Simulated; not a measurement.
# BaC2 (I4/mmm): further runs

The runs below take BaC2 through single point, equation of state, with PBEsol.

All numbers are computed with an electronic-structure code; they aren't measurements. Logs are shortened: lines on timing, memory, paths and dates and some standing lists are left out, and cuts for length are marked.

### Step 1. Starting point

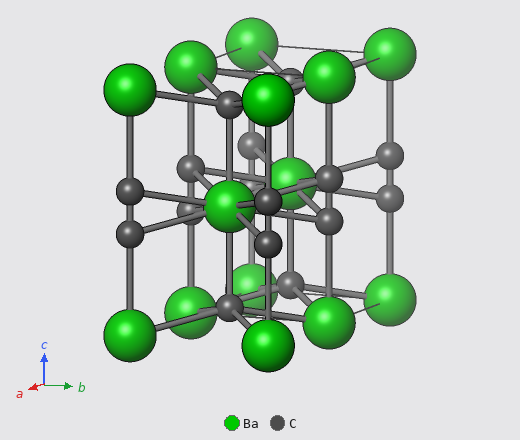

The structure, seen slightly off an axis (barium green, carbon dark grey).

The cell comes from a database or a generator and needn't be the stable form of this composition.

### Step 2. Single point, PBEsol, 22.12 Å³/atom (volume scaled by 0.94)

File input.yaml:

```yaml
crystal:
  lattice:
    - [-2.1585385619, 2.1585385619, 3.560298855]
    - [2.1585385619, -2.1585385619, 3.560298855]
    - [2.1585385619, 2.1585385619, -3.560298855]
  atoms:
    - { symbol: Ba, position: [0.0, 0.0, 0.0] }
    - { symbol: C, position: [0.412992, 0.412992, 0.0] }
    - { symbol: C, position: [0.587008, 0.587008, 0.0] }
hamiltonian:
  xc: pbesol
  pseudopotentials: { kind: paw }
kpoints:
  mp_grid: { grid: [9, 9, 9] }
scf:
  occupations: { method: fermi_dirac, width: 0.05 }
output:
  forces: true
  stress: true
  eigenvalues: true
  write_density: true
  write_potential: true
  elf: true
  volumetric_format: npy
```

Potentials or basis: built-in PAW.

Started as:

```sh
> dft run input.yaml --threads 2 --pin off --max-ram 5632MiB --backend cpu --events-out ev --progress --plain --runs-dir out
```

The log of the run:

```text
Warning: RAYON_NUM_THREADS=2 ignored (pool sized by the plan → 2); use --threads N
Engine: dft, x86_64-unknown-linux-gnu
Pseudopotentials: kind: paw
Pseudopotential: Ba, paw, valence charge 10, recommended cutoff 420 eV (normal), Ba.paw
Pseudopotential: C, paw, valence charge 4, recommended cutoff 420 eV (normal), C.paw
Functional definition: PBEsol
  exchange = pbesol_x
  correlation = pbesol_c
Crystal: 3 atoms, lattice volume = 66.354 Å³
Basis set: ecut = 420 eV, 1283 PW (Γ), exchange–correlation on 64×64×64 points (8 copies of the dense FFT grid, shifted against one another)
Bands: 13, of which v1, the nominal top of the filled ones, is band 9 counted from 1 (8 counted from 0)
Symmetry: 16 space group operations
Space group: I4/mmm (ITA 139), of the structure as read, at distance tolerance 4.0e-5 Å
k-points: 75 of 729
Non-local potential: Ba, projectors of the file, l = 0: 3, l = 1: 2, l = 2: 2, l = 3: 2
Non-local potential: C, projectors of the file, l = 0: 2, l = 1: 2, l = 2: 1
PAW form: soft (Blöchl's): semilocal exchange-correlation on the pseudo side does not see the compensation charge
PAW frozen core: Ba, regenerated for the run's functional, and the local potential with it (the file was generated under x = pbe(κ = 0.804, μ = 0.2195149727645171), c = pbe(β = 0.06672455060314922))
PAW frozen core: C, regenerated for the run's functional, and the local potential with it (the file was generated under x = pbe(κ = 0.804, μ = 0.2195149727645171), c = pbe(β = 0.06672455060314922))
PAW one-centre angular grid: Ba, 194 points (default); XC on 64 Gauss nodes
PAW one-centre angular grid: C, 110 points (default); XC on 64 Gauss nodes
Initial density: superposition of atomic densities (neutral atoms: chi_scale 0, normalization atom), corrected by the library's trained network
Initial wavefunctions: pseudopotential atomic-orbital guess
Functional: x = pbesol(κ = 0.804, μ = 0.12345679012345678), c = pbesol(β = 0.046)
SCF iter   1: F=—  HF=-6355.490321 eV  |F-HF|=—  |Δ(HF+E_count)|=         —  Δρ=4.39e-3  dr2=1.61e-2  ethr=1.77e-3  ⟨swp⟩=7.5  Hψ=7692  notcnv=0
preconditioner: auto → none  [insulator: Δε(μ)=1.345 eV  Ē_g=11.581 eV  σ=0.050 eV  W_gap=1.00  n_scr=14 (ndim 8)  ℏωp=18.2 eV  f_vac=0.001  D(μ)=0.00/eV (n_scr^D=0)  ε∞_Penn≈3.5]
SCF iter   2: F=—  HF=-6355.487064 eV  |F-HF|=—  |Δ(HF+E_count)|=   3.26e-3  Δρ=1.51e-3  dr2=1.12e-3  ethr=8.95e-5  ⟨swp⟩=2.4  Hψ=2215  notcnv=0
SCF iter   3: F=—  HF=-6355.487174 eV  |F-HF|=—  |Δ(HF+E_count)|=   1.10e-4  Δρ=7.47e-4  dr2=1.97e-4  ethr=6.20e-6  ⟨swp⟩=2.0  Hψ=1292  notcnv=0
SCF iter   4: F=—  HF=-6355.487367 eV  |F-HF|=—  |Δ(HF+E_count)|=   1.93e-4  Δρ=1.71e-4  dr2=1.08e-5  ethr=1.09e-6  ⟨swp⟩=2.0  Hψ=1239  notcnv=0
SCF iter   5: F=—  HF=-6355.487380 eV  |F-HF|=—  |Δ(HF+E_count)|=   1.31e-5  Δρ=2.66e-5  dr2=2.73e-7  ethr=6.01e-8  ⟨swp⟩=3.0  Hψ=1574  notcnv=0
SCF iter   6: F=-6355.487381 eV  HF=-6355.487381 eV  |F-HF|=3.96e-9  |Δ(HF+E_count)|=   5.76e-7  Δρ=4.32e-6  dr2=7.06e-9  ethr=5.56e-10  ⟨swp⟩=10.7  Hψ=8186  notcnv=0
SCF 1 converged in 6 iterations: F = -6355.487381 eV  dr2 = 7.06e-9
SCF converged after 6 iterations
Free energy (F): -6355.487381 eV
Harris-Foulkes:  -6355.487381 eV  (|F-HF|=3.96e-9)
Internal energy: -6355.487380 eV  (E = F + TS)
E sigma→0 (E₀):  -6355.487381 eV
Entropy (-TS):   -0.000000 eV (-0.000 meV/atom)
Fermi energy:    5.884024 eV
--- Per-component energies (eV) ---
  E_band       = -63.559467
  E_kinetic    = 341.961416
  E_local      = -565.074712  (includes V_loc(G=0)·N_el)
  E_nonlocal   = 114.850978
  E_hartree    = 173.063385
  E_xc         = -260.602423
  E_vxc        = -251.831597  (∫ρ·V_xc dr)
  E_paw        = -5330.434193  (= ΣΔE_a)
  E_vpaw       = -49.592251  (= ΣTr[D̂ρ^β])
  E_aug_tail   = 0.000012  (compensation charges beyond the density's cutoff)
  E_ewald      = -829.445476
  E_core_change = 0.193634  (= ΣΔE_core)
  E_smearing   = -0.000000  (= −TS)
  E_closure    = 0.000000  (closes the sum)
  Σ components = -6355.487381   (vs F -6355.487381, Δ=0.00e0)
--- Forces (eV/Å), atoms counted from 1 ---
  atom   1  Ba    -0.00000000     0.00000000     0.00000000
  atom   2  C      0.00000000     0.00000000    -1.78158687
  atom   3  C     -0.00000000     0.00000000     1.78158687
  max |Σ_I F_I| component: 2.78e-17 eV/Å
--- Stress (GPa, compression-positive) ---
       -0.098514      -0.000000       0.000000
       -0.000000      -0.098514       0.000000
        0.000000      -0.000000       5.974084
  P = ⅓ Tr σ = 1.9257 GPa (19.257 kbar)
--- Band table (eV; the first three rows and the last of 75) ---
  k-point 0: bands = ["-20.7038", "-7.1652", "-5.7803", "-5.7803", "-5.6966", "2.6259", "3.2731", "4.1022", "4.1022", "8.2986", "8.2986", "8.8819", "10.0001"]
  k-point 1: bands = ["-20.6954", "-7.3196", "-5.8192", "-5.7148", "-5.6006", "2.5746", "3.1970", "3.8946", "4.0732", "7.9738", "8.7302", "9.2924", "10.3887"]
  k-point 2: bands = ["-20.6744", "-7.4980", "-5.9165", "-5.7621", "-5.4596", "2.4990", "3.0056", "3.8936", "4.0444", "7.3486", "9.8775", "10.3807", "10.9143"]
  k-point 74: bands = ["-20.6643", "-7.2275", "-6.2011", "-5.8852", "-5.8017", "2.2734", "3.8226", "3.8929", "4.8015", "7.9668", "11.5468", "11.6156", "11.7200"]
```

Wall time 3.6 s (2 threads of Intel Xeon at 2.70GHz, shared host); peak memory 0.4 GiB.

What came out:

| Property | Result |
| --- | --- |
| Free energy | -6355.4874 eV |
| Pressure | 1.9 GPa |
| Largest force | 1.782 eV/Å |
| Band gap on the k mesh | 1.43 eV, indirect (least direct gap 2.25 eV) |

Caveat: odd divisions of the mesh miss points on the zone boundary, where band edges often lie, so the gap on the mesh can be too wide; spin-orbit coupling is left out, which moves the levels of the heavy elements.

### Step 3. Single point, PBEsol, 22.59 Å³/atom (volume scaled by 0.96)

Changes to input.yaml since step 2:

```diff
@@ -2,5 +2,5 @@
   lattice:
-    - [-2.1585385619, 2.1585385619, 3.560298855]
-    - [2.1585385619, -2.1585385619, 3.560298855]
-    - [2.1585385619, 2.1585385619, -3.560298855]
+    - [-2.1737400385, 2.1737400385, 3.5853722083]
+    - [2.1737400385, -2.1737400385, 3.5853722083]
+    - [2.1737400385, 2.1737400385, -3.5853722083]
   atoms:
```

Potentials or basis: built-in PAW.

Started as:

```sh
> dft run input.yaml --threads 2 --pin off --max-ram 5632MiB --backend cpu --events-out ev --progress --plain --runs-dir out
```

Wall time 2.9 s (2 threads of Intel Xeon at 2.70GHz, shared host); peak memory 0.4 GiB.

Results (log left out):

```
Free energy            : -6355.4974 eV
Pressure               : 0.4 GPa
Largest force          : 1.128 eV/Å
Band gap on the k mesh : 1.49 eV, indirect (least direct gap 2.27 eV)
```

Caveat: odd divisions of the mesh miss points on the zone boundary, where band edges often lie, so the gap on the mesh can be too wide; spin-orbit coupling is left out, which moves the levels of the heavy elements.

### Step 4. Single point, PBEsol, 23.06 Å³/atom (volume scaled by 0.98)

File input.yaml:

```yaml
crystal:
  lattice:
    - [-2.1887318228, 2.1887318228, 3.6100996945]
    - [2.1887318228, -2.1887318228, 3.6100996945]
    - [2.1887318228, 2.1887318228, -3.6100996945]
  atoms:
    - { symbol: Ba, position: [0.0, 0.0, 0.0] }
    - { symbol: C, position: [0.412992, 0.412992, 0.0] }
    - { symbol: C, position: [0.587008, 0.587008, 0.0] }
hamiltonian:
  xc: pbesol
  pseudopotentials: { kind: paw }
kpoints:
  mp_grid: { grid: [9, 9, 9] }
scf:
  occupations: { method: fermi_dirac, width: 0.05 }
output:
  forces: true
  stress: true
  eigenvalues: true
```

Started as:

```sh
> dft run input.yaml --threads 2 --pin off --max-ram 5632MiB --backend cpu --events-out ev --progress --plain --runs-dir out
```

It took 2.8 s on 2 threads of Intel Xeon at 2.70GHz, shared host; peak memory 0.4 GiB.

The run converged. Its results:

| Property | Result |
| --- | --- |
| Free energy | -6355.4943 eV |
| Pressure | -1.0 GPa |
| Largest force | 0.514 eV/Å |
| Band gap on the k mesh | 1.54 eV, indirect (least direct gap 2.29 eV) |

Caveat: odd divisions of the mesh miss points on the zone boundary, where band edges often lie, so the gap on the mesh can be too wide; spin-orbit coupling is left out, which moves the levels of the heavy elements.

### Step 5. Single point, PBEsol, 23.53 Å³/atom

Changes to input.yaml since step 4:

```diff
@@ -2,5 +2,5 @@
   lattice:
-    - [-2.1887318228, 2.1887318228, 3.6100996945]
-    - [2.1887318228, -2.1887318228, 3.6100996945]
-    - [2.1887318228, 2.1887318228, -3.6100996945]
+    - [-2.203521, 2.203521, 3.634493]
+    - [2.203521, -2.203521, 3.634493]
+    - [2.203521, 2.203521, -3.634493]
   atoms:
```

Started as:

```sh
> dft run input.yaml --threads 2 --pin off --max-ram 5632MiB --backend cpu --events-out ev --progress --plain --runs-dir out
```

Run time: 3 s. Hardware: 2 threads of Intel Xeon at 2.70GHz, shared host; peak memory 0.41 GiB.

The run converged. Its results:

```
Free energy            : -6355.4794 eV
Pressure               : -2.3 GPa
Largest force          : 0.063 eV/Å
Band gap on the k mesh : 1.58 eV, indirect (least direct gap 2.30 eV)
```

Caveat: odd divisions of the mesh miss points on the zone boundary, where band edges often lie, so the gap on the mesh can be too wide; spin-orbit coupling is left out, which moves the levels of the heavy elements.

### Step 6. Single point, PBEsol, 24.00 Å³/atom (volume scaled by 1.02)

Changes to input.yaml since step 5:

```diff
@@ -2,5 +2,5 @@
   lattice:
-    - [-2.203521, 2.203521, 3.634493]
-    - [2.203521, -2.203521, 3.634493]
-    - [2.203521, 2.203521, -3.634493]
+    - [-2.2181142796, 2.2181142796, 3.6585631915]
+    - [2.2181142796, -2.2181142796, 3.6585631915]
+    - [2.2181142796, 2.2181142796, -3.6585631915]
   atoms:
@@ -20 +20,5 @@
   eigenvalues: true
+  write_density: true
+  write_potential: true
+  elf: true
+  volumetric_format: npy
```

Potentials or basis: built-in PAW.

Started as:

```sh
> dft run input.yaml --threads 2 --pin off --max-ram 5632MiB --backend cpu --events-out ev --progress --plain --runs-dir out
```

Run time: 3.5 s. Hardware: 2 threads of Intel Xeon at 2.70GHz, shared host; peak memory 0.42 GiB.

Results (log left out):

| Quantity | Value |
| --- | --- |
| Free energy | -6355.4540 eV |
| Pressure | -3.5 GPa |
| Largest force | 0.605 eV/Å |
| Band gap on the k mesh | 1.63 eV, indirect (least direct gap 2.31 eV) |

Caveat: odd divisions of the mesh miss points on the zone boundary, where band edges often lie, so the gap on the mesh can be too wide; spin-orbit coupling is left out, which moves the levels of the heavy elements.

### Step 7. Single point, PBEsol, 24.47 Å³/atom (volume scaled by 1.04)

File input.yaml:

```yaml
crystal:
  lattice:
    - [-2.2325180227, 2.2325180227, 3.6823207611]
    - [2.2325180227, -2.2325180227, 3.6823207611]
    - [2.2325180227, 2.2325180227, -3.6823207611]
  atoms:
    - { symbol: Ba, position: [0.0, 0.0, 0.0] }
    - { symbol: C, position: [0.412992, 0.412992, 0.0] }
    - { symbol: C, position: [0.587008, 0.587008, 0.0] }
hamiltonian:
  xc: pbesol
  pseudopotentials: { kind: paw }
kpoints:
  mp_grid: { grid: [9, 9, 9] }
scf:
  occupations: { method: fermi_dirac, width: 0.05 }
output:
  forces: true
  stress: true
  eigenvalues: true
```

Started as:

```sh
> dft run input.yaml --threads 2 --pin off --max-ram 5632MiB --backend cpu --events-out ev --progress --plain --runs-dir out
```

Wall time 2.3 s (2 threads of Intel Xeon at 2.70GHz, shared host); peak memory 0.41 GiB.

It converged, with:

```yaml
Free_energy: -6355.4190 eV
Pressure: -4.5 GPa
Largest_force: 1.115 eV/Å
Band_gap_on_the_k_mesh: 1.67 eV, indirect (least direct gap 2.32 eV)
```

Caveat: odd divisions of the mesh miss points on the zone boundary, where band edges often lie, so the gap on the mesh can be too wide; spin-orbit coupling is left out, which moves the levels of the heavy elements.

### Step 8. Single point, PBEsol, 24.94 Å³/atom (volume scaled by 1.06)

Changes to input.yaml since step 7:

```diff
@@ -2,5 +2,5 @@
   lattice:
-    - [-2.2325180227, 2.2325180227, 3.6823207611]
-    - [2.2325180227, -2.2325180227, 3.6823207611]
-    - [2.2325180227, 2.2325180227, -3.6823207611]
+    - [-2.2467382661, 2.2467382661, 3.7057756658]
+    - [2.2467382661, -2.2467382661, 3.7057756658]
+    - [2.2467382661, 2.2467382661, -3.7057756658]
   atoms:
```

Started as:

```sh
> dft run input.yaml --threads 2 --pin off --max-ram 5632MiB --backend cpu --events-out ev --progress --plain --runs-dir out
```

Run time: 2.4 s. Hardware: 2 threads of Intel Xeon at 2.70GHz, shared host; peak memory 0.41 GiB.

It converged, with:

```yaml
Free_energy: -6355.3753 eV
Pressure: -5.4 GPa
Largest_force: 1.594 eV/Å
Band_gap_on_the_k_mesh: 1.70 eV, indirect (least direct gap 2.33 eV)
```

Caveat: odd divisions of the mesh miss points on the zone boundary, where band edges often lie, so the gap on the mesh can be too wide; spin-orbit coupling is left out, which moves the levels of the heavy elements.

### Step 9. Equation of state, PBEsol

Potentials or basis: built-in PAW.

No new run: the results of the series are fitted here.

Results:

- Equilibrium volume: 22.71 Å³/atom
- Bulk modulus at fixed shape and positions: 70 GPa
- Pressure derivative of the bulk modulus: 4.0

Energy against volume, from the lowest point:
```csv
volume (Å³/atom),energy (meV/atom)
22.118,3.33
22.589,0.00
23.059,1.02
23.530,5.98
24.000,14.46
24.471,26.13
24.942,40.67
```

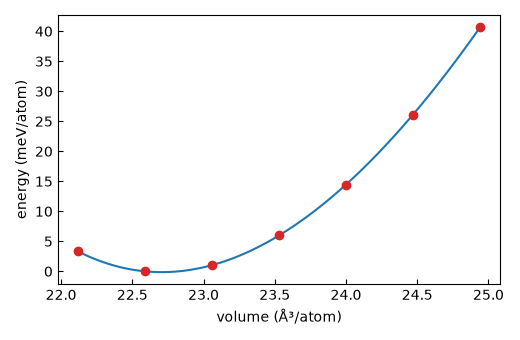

Energy against volume with the fitted curve.

Caveat: the cell was scaled at fixed shape and fractional positions, which overstates the stiffness of a crystal with free parameters, most of all of layers and chains. Spin-orbit coupling is left out, which matters for the levels of Ba.
